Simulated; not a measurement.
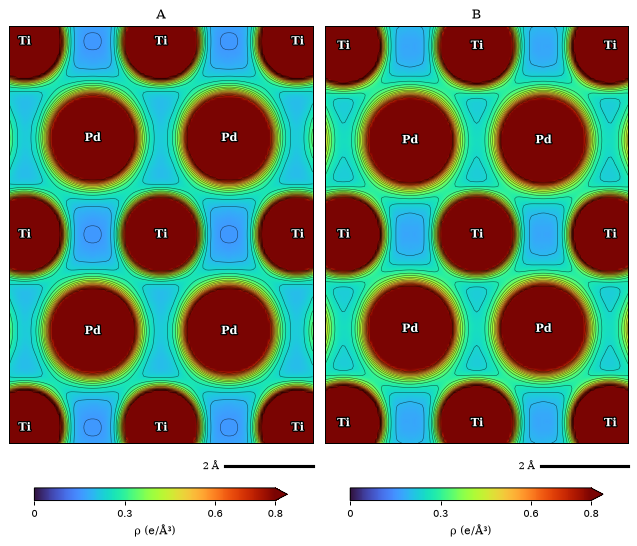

TiPd. The valence pseudo-density of two cells that differ in size, on the (011) plane of each (indices in the axes of the calculation cell), at one length scale and on one colour scale; one has 14.2 and the other 15.3 Å³ an atom.

Space group Pm-3m; computed without spin polarisation.

Theory: DFT r2SCAN, scalar-relativistic, plane waves, PAW.

The density is the valence pseudo-density of a PAW calculation; it isn't the true density close to the nuclei.

### Which panel shows the smaller cell, and what does the compression change?

Panel B is the smaller cell, by 7 % in volume. From the larger cell to the smaller, the shortest Ti–Pd contact goes from 2.71 to 2.64 Å, and the density at its midpoint from 0.29 to 0.32 e/Å³; the pressure goes from 5 to 20 GPa.

Of two timed runs behind this (inputs of 2 atoms), the shorter needed 60 s of wall time and the longer 61 s, on one thread of Arm Neoverse N1. The hosts were shared with other jobs. The program was a development build.
